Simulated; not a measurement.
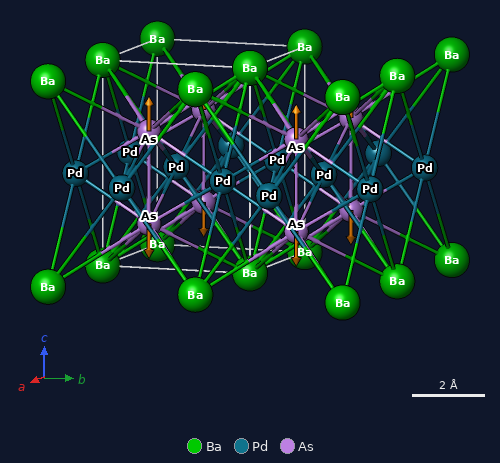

A relaxation of crystalline BaAs₂Pd₂ (set up in P4/mmm). The starting structure is drawn; orange arrows show the displacements (the part carried along by the change of the cell is left out), magnified 10 times.

The picture is a ball-and-stick view of the cell of the calculation, repeated 2 × 2 × 1 with one cell outlined, seen slightly off an axis.

The run lets cell and atoms move.

Theory: Kohn-Sham DFT of a periodic cell, PBE with D3(BJ), built-in PAW.

Input
```yaml
crystal:
  lattice:
    - [4.37614244, 0.0, 0.0]
    - [0.0, 4.37614244, 0.0]
    - [0.0, 0.0, 5.78547594]
  atoms:
    - { symbol: Ba, position: [0.0, 0.0, 0.0] }
    - { symbol: Pd, position: [0.0, 0.5, 0.5] }
    - { symbol: Pd, position: [0.5, 0.0, 0.5] }
    - { symbol: As, position: [0.5, 0.5, 0.27529316] }
    - { symbol: As, position: [0.5, 0.5, 0.72470684] }
hamiltonian:
  xc: pbe
  pseudopotentials: { kind: paw }
  dispersion: d3bj
kpoints:
  mp_grid: { grid: [6, 6, 5] }
scf:
  occupations: { method: fermi_dirac, width: 0.05 }
output:
  forces: true
  stress: true
relax:
  f_tol: 0.01
  max_steps: 40
  cell: { stress_tol: 0.05 }
```

Run as
```bash
dft run input.yaml --threads 2 --pin off --max-ram 5632MiB --backend cpu --events-out ev --progress --plain --runs-dir out
```

Q: Atoms of which element are displaced furthest, and by how much?

A: Arsenic: up to 0.10 Å, against 0.00 Å for barium.

Q: What happened in the run?

A: The largest moves relative to the cell, 0.10 Å, are those of As atoms. Ba and Pd stay in place. Cell: a = b 4.376 → 4.344 Å (−0.7 %), c 5.785 → 5.621 Å (−2.8 %). Volume −4.3 %. Some distances before and after: As–As 2.600 → 2.728 Å, As–Ba 3.480 → 3.395 Å, Ba–Pd 3.627 → 3.552 Å, As–Pd 2.545 → 2.565 Å. The space group stays P4/mmm (No. 123). Over 3 accepted moves (4 points after the start) the energy falls by 71.8 meV per cell of the calculation. Largest force component: 0.62 eV/Å at the start, 0.0014 eV/Å at the end. The pressure goes from −0.86 to 0.01 GPa. The SCF was repeated once at an unchanged geometry on a basis and grid sized afresh for the cell, which shifted the energy by 1.1 meV per cell of the calculation at most.

The PBE+D3(BJ) cell relaxation behind this (5 atoms in its input) took 13 s (wall time) on 2 threads of Intel Xeon 6975P-C (Granite Rapids), with a peak memory of 0.53 GiB. The host was shared with other jobs. The program was a development build.
